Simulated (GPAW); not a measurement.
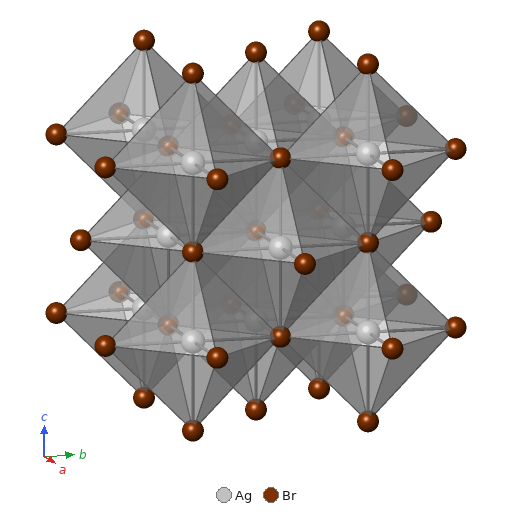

System: AgBr, space group Fm-3m (No. 225). The picture shows the conventional cell.

Input of the run:
```
from ase.eos import EquationOfState
from ase.io import Trajectory, read
from ase.units import GPa
from gpaw import GPAW, PW, setup_paths

setup_paths.insert(0, '.')

atoms = read('AgBr.cif')

traj = Trajectory('eos.traj', 'w')
volumes, energies = [], []
for x in [0.94, 0.96, 0.98, 1.0, 1.02, 1.04, 1.06]:
    a = atoms.copy()
    a.set_cell(atoms.cell * x**(1 / 3), scale_atoms=True)
    calc = GPAW(mode=PW(600),
                xc='GGA_X_PBEINT+GGA_C_PBEINT',
                kpts={'size': (7, 7, 7), 'gamma': True},
                occupations={'name': 'fermi-dirac', 'width': 0.05},
                nbands=23,
                convergence={'density': 1e-05, 'energy': 1e-05},
                maxiter=150,
                txt=f'eos-{x:.2f}.txt')
    a.calc = calc
    energies.append(a.get_potential_energy(force_consistent=True))
    volumes.append(a.get_volume())
    p = -a.get_stress()[:3].mean() / GPa
    calc.write(f'eos-{x:.2f}.gpw')
    traj.write(a)
    print(f'{x:.2f} {volumes[-1]:10.4f} A^3 {energies[-1]:14.6f} eV {p:9.3f} GPa', flush=True)

v0, e0, B = EquationOfState(volumes, energies, eos='birchmurnaghan').fit()
print(f'V0 = {v0:.4f} A^3, E0 = {e0:.6f} eV, B0 = {B / GPa:.2f} GPa')
```

Run as:
```bash
gpaw-setup -f GGA_X_PBEINT+GGA_C_PBEINT Ag Br
OMP_NUM_THREADS=1 python run.py
```

How it was computed, with GPAW 26.7.0: PAW DFT in plane waves, on a grid or in atomic orbitals, no spin polarisation; energies at scaled volumes of the given cell, shape and fractions fixed, counted from the fit's minimum, third-order Birch-Murnaghan fit. Level: PBEint.

- k mesh: 7×7×7
- occupations: Fermi–Dirac
- smearing width: 0.05 eV
- potentials: PAW data sets made by gpaw setup for the functional
- wave cutoff: 600 eV
- program settings: basis pw

Describe the result: the energy against volume. The volume takes the values 22.23, 22.70, 23.17, 23.64, 24.12, 24.59, 25.06 Å³/atom.

A third-order Birch–Murnaghan fit gives V0 = 23.58 Å³/atom, B0 = 45.7 GPa and B′ = 5.5. The energy is 12.67 meV/atom at volume 22.23 Å³/atom and 11.63 meV/atom at 25.06 Å³/atom; the lowest computed point is at volume 23.64 Å³/atom (0.02 meV/atom).

| volume (Å³/atom) | energy (meV/atom) |
| --- | --- |
| 22.23 | 12.67 |
| 22.70 | 5.14 |
| 23.17 | 1.06 |
| 23.64 | 0.02 |
| 24.12 | 1.65 |
| 24.59 | 5.61 |
| 25.06 | 11.63 |

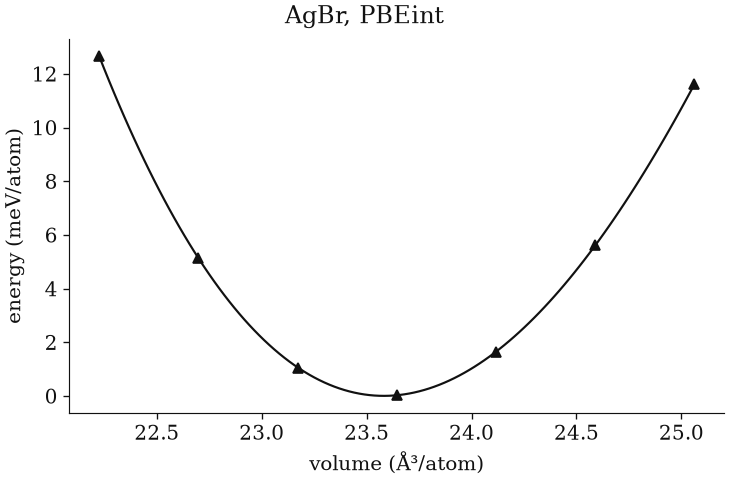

The PBEint equation of state behind this (2 atoms in its input) needed 47 s of wall time on one thread of AMD EPYC 9R45 (Zen 5). The host was shared, so the time is rough.
